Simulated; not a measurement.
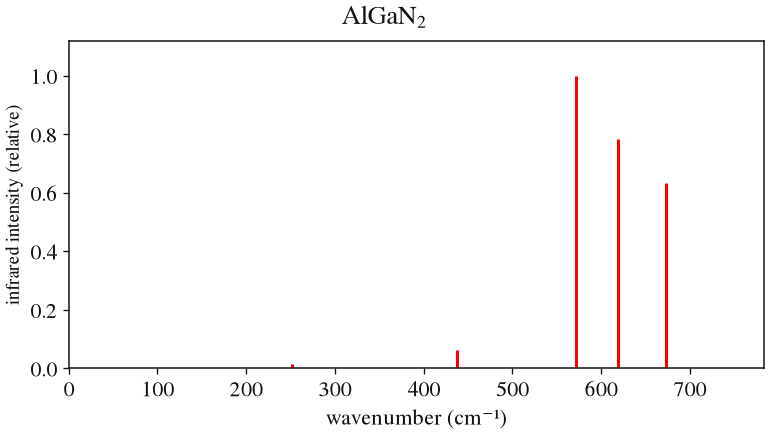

Infrared spectrum of the zone-centre phonons for AlGaN₂, space group P-4m2 (No. 115). The spectrum is scaled to its strongest line. These are zero-field (TO) frequencies; inactive modes don't show.

The strongest infrared line is at 572.1 cm⁻¹, followed by 619.4 (78 % of it), 673.0 (63 % of it) and 438.1 (6 % of it).

Method: infrared-active and silent optical phonons at the zone centre of an insulator with atoms at rest in the given cell, intensity summed over the level, zero macroscopic field, imaginary frequencies are negative; PAW. Level: PBE, no spin polarisation.

wave cutoff 420 eV; k mesh 8×8×6; occupations fixed; pressure 5 GPa.

Starting cell:
```xyz
4
Lattice="3.1416 0.0000 0.0000 0.0000 3.1416 0.0000 0.0000 0.0000 4.4235" Properties=species:S:1:pos:R:3 pbc="T T T"
Al    1.5708    1.5708    2.2117
Ga    0.0000    0.0000    0.0000
N     1.5708    0.0000    3.2658
N     0.0000    1.5708    1.1577
```

Caveats: response not fully shown to be converged on the k mesh.

The PBE phonon run behind this needed 2 min (wall time) on one thread of Intel Xeon Platinum 8375C (Ice Lake), with a peak memory of 0.95 GiB. Command: `dft run input.yaml --threads 1 --pin off --max-ram 3072MiB --backend cpu --events-out ev --progress --plain --runs-dir out`. The host was shared, and the program was a development build.
